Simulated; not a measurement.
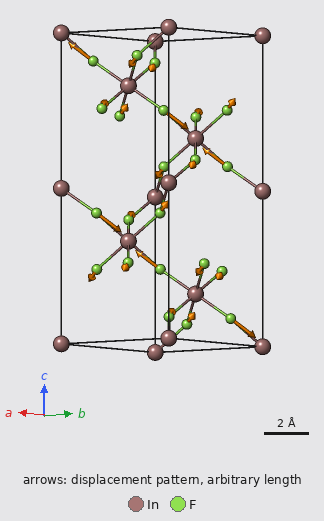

One vibrational mode of a crystal of InF3 at the zone centre. The orange arrows are the displacements of the atoms (eigenvector over the root of the mass), of arbitrary overall length and sign. The picture is a ball-and-stick view of the conventional cell (3 times the calculation's cell), seen from a free direction. Lengths and directions refer to the drawn axes.

These are results of DFT PBEsol, scalar-relativistic, plane waves, PAW, not measurements.

The input:
```yaml
crystal:
  lattice:
    - [2.703612724, 1.560931534, 4.825331528]
    - [-2.703612724, 1.560931534, 4.825331528]
    - [0.0, -3.121863068, 4.825331528]
  atoms:
    - { symbol: In, position: [0.0, 0.0, 0.0] }
    - { symbol: In, position: [0.5, 0.5, 0.5] }
    - { symbol: F, position: [0.8720138842, 0.6279861158, 0.25] }
    - { symbol: F, position: [0.25, 0.8720138842, 0.6279861158] }
    - { symbol: F, position: [0.6279861158, 0.25, 0.8720138842] }
    - { symbol: F, position: [0.1279861158, 0.3720138842, 0.75] }
    - { symbol: F, position: [0.75, 0.1279861158, 0.3720138842] }
    - { symbol: F, position: [0.3720138842, 0.75, 0.1279861158] }
basis:
  ecutwfc: 420
kpoints:
  mp_grid: { grid: [6, 6, 6] }
hamiltonian:
  xc: pbesol
scf:
  occupations: { method: fixed }
output:
  eigenvalues: true
phonons:
  method: dfpt
  dielectric: true
  rigid_motions: translations
  eigenvectors: true
```

Run as
```bash
dft run input.yaml --threads 2 --pin off --max-ram 7168MiB --backend cpu --events-out ev --progress --plain --runs-dir out
```

Frequencies are those without the non-analytic (LO–TO) term.

Give the symmetry, activity and frequency of this mode.

This is the E_g mode (doubly degenerate; one member of the set is drawn) at 396 cm⁻¹, optical level 11 of 14, counted from below, Raman-active by symmetry. The In atoms stay at rest; atoms of one kind move against one another, with no net shift of their sublattice; of the bonds it mainly stretches F–In, some lengthening while others shorten.

The PBEsol phonon run behind this took 4.9 min on 2 threads of Arm Neoverse V2, with a peak memory of 2.4 GiB. The host was shared, so the time is rough. The program was a development build.
